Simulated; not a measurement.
## A series of single points on AlGaP2

System: AlGaP2 (P-4m2, 4 atoms in the cell).
Method: DFT PBE, scalar-relativistic, plane waves, PAW, PAW set soft_1, no spin polarisation.

The 5 runs differ only in the geometry, by an even scaling of the cell at fixed fractional positions. The structure derives from a Materials Project entry.

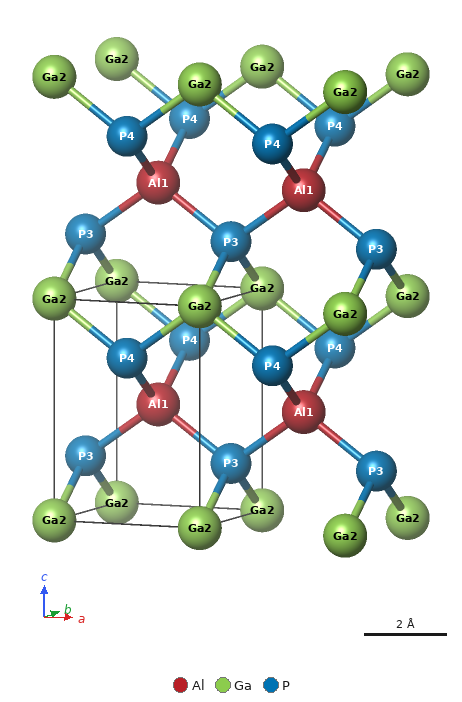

Figure 1. The structure of run 3 (ball-and-stick view of the cell of the calculation, repeated 2 × 1 × 2, seen slightly off an axis; atoms are numbered from 1 in the order of the input).

**Input of run 3**
```yaml
crystal:
  lattice:
    - [3.8638303256, 0.0, 0.0]
    - [0.0, 3.8638303256, 0.0]
    - [0.0, 0.0, 5.4563670191]
  atoms:
    - { symbol: Al, position: [0.5, 0.5, 0.5] }
    - { symbol: Ga, position: [0.0, 0.0, 0.0] }
    - { symbol: P, position: [0.0, 0.5, 0.2512023732] }
    - { symbol: P, position: [0.5, 0.0, 0.7487976268] }
basis:
  ecutwfc: 420
kpoints:
  mp_grid: { grid: [8, 8, 6] }
hamiltonian:
  xc: pbe
  pseudopotentials: { kind: paw, paw: { folder: soft_1 } }
scf:
  occupations: { method: gaussian, width: 0.05 }
output:
  forces: true
  stress: true
  eigenvalues: true
```

Command:
```bash
dft run input.yaml --threads 1 --pin off --max-ram 2048MiB --backend cpu --events-out ev --progress --plain --runs-dir out
```

Run 2 differs from it as follows:
```diff
-    - [3.8638303256, 0.0, 0.0]
-    - [0.0, 3.8638303256, 0.0]
-    - [0.0, 0.0, 5.4563670191]
+    - [3.83110251, 0.0, 0.0]
+    - [0.0, 3.83110251, 0.0]
+    - [0.0, 0.0, 5.4101499344]
```

**Results, with one run withheld**

| run | volume per atom (Å³) | free energy per atom, from the lowest run given (meV) | pressure (GPa) | gap on the mesh (eV) |
| --- | --- | --- | --- | --- |
| 1 | 19.353 | 28.69 | 7.17 | 1.52 |
| 2 | 19.852 | ? | ? | ? |
| 3 | 20.365 | 0.00 | 2.13 | 1.62 |
| 4 | 21.944 | 8.81 | −3.54 | 1.52 |
| 5 | 22.486 | 23.32 | −5.01 | 1.44 |

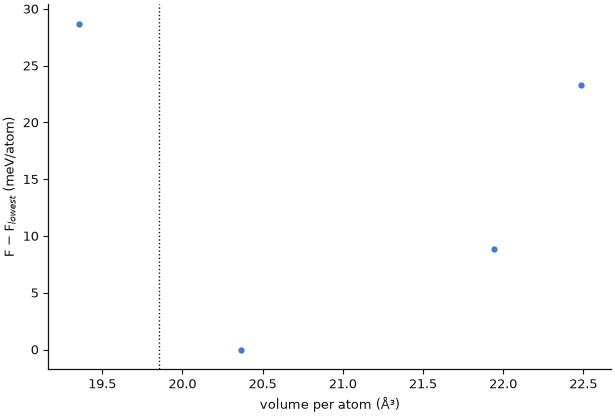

Figure 2. Free energy per atom of the runs given; the dotted line marks run 2.

What should run 2 give?

A quadratic polynomial in V^(−2/3) (the Birch–Murnaghan form), fitted to the 4 runs given, misses them by at most 0.08 meV per atom. With x = V^(−2/3) − 0.13148 Å⁻², it reads F = −3.3343 − 469.4 x + 6.7383e+05 x² (meV per atom). At run 2 it gives 10.63 meV per atom, and the run itself gives 10.58. The slope of the fit gives a pressure −dF/dV of 4.52 GPa there, and the run prints 4.53 GPa. The fit has its minimum at 20.892 Å³ per atom, where V d²F/dV² gives 79.8 GPa. Cell shape and fractional positions are held, so this is the stiffness under even scaling; the relaxed bulk modulus wasn't computed. The gap on the mesh lies between 1.44 eV (run 5) and 1.62 eV (run 3); run 2 has 1.57 eV. These are gaps of this functional on this mesh, which can miss the band edges; they aren't the measured gap.

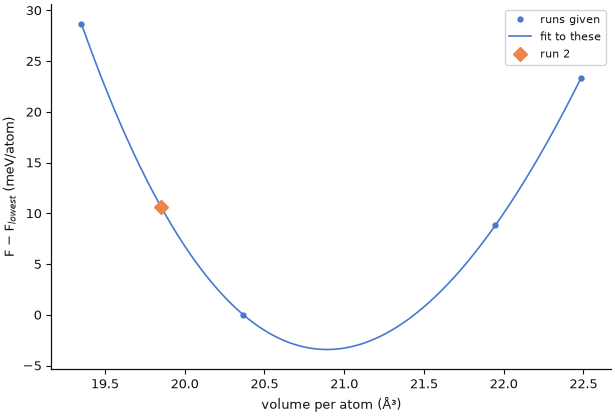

Figure 3. The fit and the withheld run.

**Output, shortened to warnings, some set-up lines, iterations and results (run 2)**
```
Basis set: ecut = 420 eV, 1523 PW (Γ), exchange–correlation on 54×54×80 points (8 copies of the dense FFT grid, shifted against one another)
Symmetry: 8 space group operations
k-points: 60 of 384 (time reversal used)
Initial density: superposition of atomic densities (chi_scale 0.1, normalization cell, long waves kept (reshape's long-wave potential 0.01 eV rms))
[...]
SCF iter   1: F=—  HF=-5834.394872 eV  |F-HF|=—  |Δ(HF+E_count)|=         —  Δρ=4.83e-2  dr2=1.79e0  ethr=3.10e-3  ⟨swp⟩=7.2  Hψ=6504  notcnv=0
SCF iter   2: F=—  HF=-5833.972128 eV  |F-HF|=—  |Δ(HF+E_count)|=   4.23e-1  Δρ=2.09e-2  dr2=2.15e-1  ethr=3.10e-3  ⟨swp⟩=3.0  Hψ=2302  notcnv=0
SCF iter   3: F=—  HF=-5833.949412 eV  |F-HF|=—  |Δ(HF+E_count)|=   2.27e-2  Δρ=6.06e-3  dr2=3.23e-2  ethr=8.25e-4  ⟨swp⟩=2.8  Hψ=1917  notcnv=0
SCF iter   4: F=—  HF=-5833.944917 eV  |F-HF|=—  |Δ(HF+E_count)|=   4.49e-3  Δρ=2.47e-3  dr2=9.34e-3  ethr=1.24e-4  ⟨swp⟩=2.9  Hψ=2158  notcnv=0
SCF iter   5: F=—  HF=-5833.941983 eV  |F-HF|=—  |Δ(HF+E_count)|=   2.93e-3  Δρ=5.19e-4  dr2=1.30e-4  ethr=3.59e-5  ⟨swp⟩=2.0  Hψ=2121  notcnv=0
SCF iter   6: F=—  HF=-5833.942017 eV  |F-HF|=—  |Δ(HF+E_count)|=   3.44e-5  Δρ=1.34e-4  dr2=1.59e-5  ethr=4.98e-7  ⟨swp⟩=2.0  Hψ=1809  notcnv=0
SCF iter   7: F=—  HF=-5833.941988 eV  |F-HF|=—  |Δ(HF+E_count)|=   2.94e-5  Δρ=3.75e-5  dr2=6.82e-7  ethr=6.12e-8  ⟨swp⟩=2.0  Hψ=1800  notcnv=0
SCF iter   8: F=-5833.941989 eV  HF=-5833.941989 eV  |F-HF|=1.21e-9  |Δ(HF+E_count)|=   9.28e-7  Δρ=7.01e-6  dr2=5.45e-8  ethr=3.85e-10  ⟨swp⟩=8.0  Hψ=5648  notcnv=0
SCF 1 converged in 8 iterations: F = -5833.941989 eV  dr2 = 5.45e-8
SCF converged after 8 iterations
Free energy (F): -5833.941989 eV
Harris-Foulkes:  -5833.941989 eV  (|F-HF|=1.21e-9)
Internal energy: -5833.941989 eV  (E = F + TS)
E sigma→0 (E₀):  -5833.941989 eV
Fermi energy:    7.074094 eV
--- Per-component energies (eV) ---
  E_band       = -56.805957
  E_kinetic    = 274.514488
  E_local      = -2037.766695  (includes V_loc(G=0)·N_el)
  E_nonlocal   = -17.011957
  E_hartree    = 1179.692409
  E_xc         = -247.956617
  E_vxc        = -208.622288  (∫ρ·V_xc dr)
  E_paw        = -3578.233932  (= ΣΔE_a)
  E_vpaw       = -427.295525  (= ΣTr[D̂ρ^β])
  E_aug_tail   = -0.000206  (compensation charges beyond the density's cutoff)
  E_ewald      = -1407.179480
  E_smearing   = -0.000000  (= −TS)
  E_closure    = 0.000000  (closes the sum)
  Σ components = -5833.941989   (vs F -5833.941989, Δ=0.00e0)
--- Forces (eV/Å), atoms counted from 1 ---
  atom   1  Al    -0.00000000     0.00000000     0.00000000
  atom   2  Ga    -0.00000000     0.00000000     0.00000000
  atom   3  P      0.00000000     0.00000000    -0.02099299
  atom   4  P      0.00000000     0.00000000     0.02099299
  max |Σ_I F_I| component: 1.73e-17 eV/Å
--- Stress (GPa, compression-positive) ---
        4.531543       0.000000      -0.000000
        0.000000       4.531543       0.000000
       -0.000000       0.000000       4.518296
  P = ⅓ Tr σ = 4.5271 GPa (45.271 kbar)
```

Timing: 5 timed runs behind this (PBE single point; inputs of 4 atoms) took 17 to 20 s of wall time each (median 18 s), on one thread of Arm Neoverse N1. The hosts were shared with other jobs. The program was a development build.
